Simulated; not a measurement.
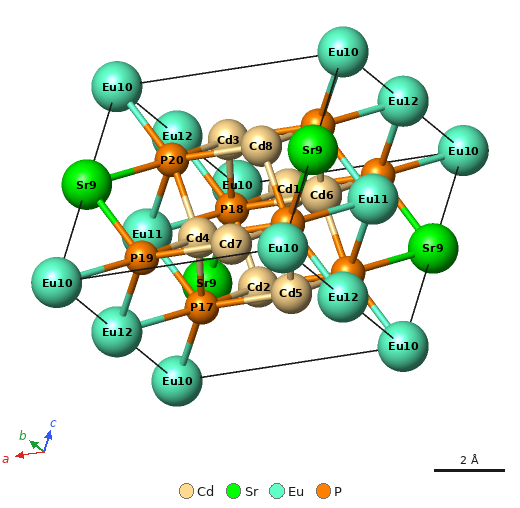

This is the input geometry for a relaxation of a defect cell of composition SrEu₃Cd₈P₈. Style: ball-and-stick. Shown: the cell of the calculation, from a free direction.

Computed with DFT PBE, scalar-relativistic, plane waves, PAW.

Input file:
```yaml
crystal:
  lattice:
    - [0.0, 0.0, -7.0940393116]
    - [-4.3588011334, -7.5496650232, 0.0]
    - [-4.3588011334, 7.5496650232, 0.0]
  atoms:
    - { symbol: Cd, position: [0.6392254663, 0.1666666667, 0.8333333333] }
    - { symbol: Cd, position: [0.6392254663, 0.1666666667, 0.3333333333] }
    - { symbol: Cd, position: [0.6392254663, 0.6666666667, 0.8333333333] }
    - { symbol: Cd, position: [0.6392254663, 0.6666666667, 0.3333333333] }
    - { symbol: Cd, position: [0.3607745337, 0.3333333333, 0.1666666667] }
    - { symbol: Cd, position: [0.3607745337, 0.3333333333, 0.6666666667] }
    - { symbol: Cd, position: [0.3607745337, 0.8333333333, 0.1666666667] }
    - { symbol: Cd, position: [0.3607745337, 0.8333333333, 0.6666666667] }
    - { symbol: Sr, position: [1.0, 0.0, 0.5] }
    - { symbol: Eu, position: [1.0, 0.0, 0.0], spin: 7.45 }
    - { symbol: Eu, position: [1.0, 0.5, 0.5], spin: 7.45 }
    - { symbol: Eu, position: [1.0, 0.5, 0.0], spin: 7.45 }
    - { symbol: P, position: [0.2436014504, 0.1666666667, 0.8333333333] }
    - { symbol: P, position: [0.2436014504, 0.1666666667, 0.3333333333] }
    - { symbol: P, position: [0.2436014504, 0.6666666667, 0.8333333333] }
    - { symbol: P, position: [0.2436014504, 0.6666666667, 0.3333333333] }
    - { symbol: P, position: [0.7563985496, 0.3333333333, 0.1666666667] }
    - { symbol: P, position: [0.7563985496, 0.3333333333, 0.6666666667] }
    - { symbol: P, position: [0.7563985496, 0.8333333333, 0.1666666667] }
    - { symbol: P, position: [0.7563985496, 0.8333333333, 0.6666666667] }
basis:
  ecutwfc: 420
  xc_grid: 2
kpoints:
  mp_grid: { grid: [3, 3, 3], shift: [0.0, 0.0, 0.0] }
hamiltonian:
  xc: pbe
scf:
  occupations: { method: gaussian, width: 0.05 }
  lower_state_search: "off"
output:
  forces: true
  stress: false
  eigenvalues: true
  populations: true
  hubbard: { sites: [{ species: Eu, l: f }] }
  write_density: true
  write_potential: true
  elf: true
  volumetric_format: npy
magnetization:
  spin_polarized: true
relax:
  adjacent_minimum: "off"
  f_tol: 0.03
  max_steps: 40
```

Launched with:
```bash
dft run input.yaml --threads 8 --pin off --max-ram 14336MiB --backend cpu --events-out ev --progress --plain --runs-dir out
```

**What does the optimiser find from here?**

The energy falls by 21.1 meV per cell of the calculation in 2 geometry steps. The largest force component goes from 0.17 to 0.015 eV/Å. The largest moves, 0.033 Å, are those of P13, P14, P16, P18, P19 and P20. P14 goes along [2 1 −1]. By element the largest moves are P 0.033 Å, Cd 0.032 Å. Eu and Sr stay in place. The cell doesn't change. Near-neighbour distances that change, for instance: Sr9–P13 3.053 → 3.085 Å, Cd1–P13 2.807 → 2.786 Å, Cd3–P18 2.650 → 2.631 Å, Eu10–P15 3.053 → 3.039 Å. The run took 57 s on 8 threads of Arm Neoverse V2, on a shared host, peak memory 2.9 GiB.

Limits of the set-up: the periodic images lie only 7.1 Å apart, so the values are limited by the cell's size; 4f states are treated without a Hubbard U.
